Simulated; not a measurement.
The structure in question:

```cif
data_structure
_symmetry_space_group_name_H-M 'P 1'
_symmetry_Int_Tables_number 1
_cell_length_a 6.3650
_cell_length_b 6.3650
_cell_length_c 5.4570
_cell_angle_alpha 90.000
_cell_angle_beta 90.000
_cell_angle_gamma 90.000
_cell_volume 221.08
loop_
_atom_site_label
_atom_site_type_symbol
_atom_site_fract_x
_atom_site_fract_y
_atom_site_fract_z
_atom_site_occupancy
Co1 Co 0.00000 0.00000 0.25000 1
Co2 Co 0.00000 0.00000 0.75000 1
Sn1 Sn 0.15800 0.65800 0.00000 1
Sn2 Sn 0.34200 0.15800 0.00000 1
Sn3 Sn 0.34200 0.84200 0.50000 1
Sn4 Sn 0.15800 0.34200 0.50000 1
Co3 Co 0.50000 0.50000 0.75000 1
Co4 Co 0.50000 0.50000 0.25000 1
Sn5 Sn 0.65800 0.15800 0.50000 1
Sn6 Sn 0.84200 0.65800 0.50000 1
Sn7 Sn 0.84200 0.34200 0.00000 1
Sn8 Sn 0.65800 0.84200 0.00000 1
```

**What crystal do these data define?**

It has the composition CoSn2. The symmetry is that of I4/mcm (No. 140), on a body-centred tetragonal lattice. Cell content 4 Co, 8 Sn; Z = 4.

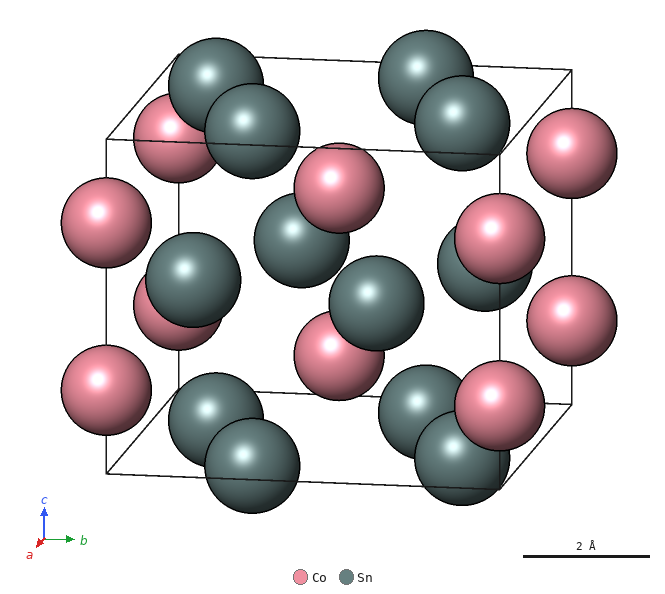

Shown here is a spheres-only view of the crystal, taken slightly off an axis. The box is the conventional unit cell; atoms on or close to its faces, edges and corners are drawn wherever they repeat.

The structure comes from a structure based on an entry of the Crystallography Open Database. Earlier steps of the study may have refined or changed the cell and positions. It was the input of a calculation with the program.

A run of the PBE single point behind this (6 atoms in its input) needed 12 s of wall time on 2 threads of Arm Neoverse V1, with a peak memory of 0.49 GiB. Command: `dft run input.yaml --threads 2 --pin off --max-ram 5120MiB --backend cpu --events-out ev --progress --plain --runs-dir out`. The host was shared, so the time is rough. The program was a development build.
